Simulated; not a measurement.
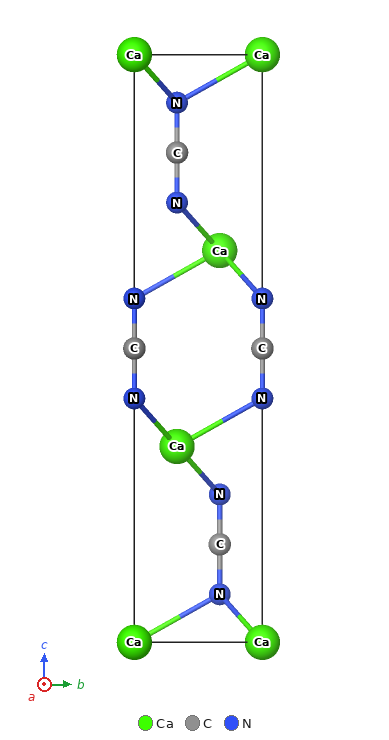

Ball-and-stick drawing of the structure, looking along the a axis. The lines enclose the conventional unit cell; boundary atoms appear with their images.

The lattice constants are a = 3.70 Å, b = 3.70 Å, c = 14.71 Å, α = 90.00°, β = 90.00°, γ = 120.00°.

The composition is CaCN2.

### Identify the Bravais lattice.

Rhombohedral (trigonal R) lattice; the crystal system is trigonal.

### Which atoms are bonded to N?

Each N has three Ca and one C in a distorted tetrahedral arrangement (about 2.5 Å to Ca, 1.3 Å to C).

### How far does the bonding extend?

With all bonds counted the structure is a three-dimensional framework. Leaving out the bonds to Ca, what remains is separate CN2 groups.

The initial geometry was a structure as deposited in the Crystallography Open Database. Earlier steps of the study may have refined or changed the cell and positions. It went into a calculation with the program.

At this level of theory the cell isn't at rest (force components up to 1.4 eV/Å), so its distances can differ from those at equilibrium, the more so the softer the solid.

A run of the PBE single point behind this (4 atoms in its input) took 3.9 s of wall time on one thread of Arm Neoverse N1. Launch command: `dft run input.yaml --threads 1 --pin off --max-ram 2560MiB --backend cpu --events-out ev --progress --plain --runs-dir out`. The host was shared with other jobs. The program was a development build.
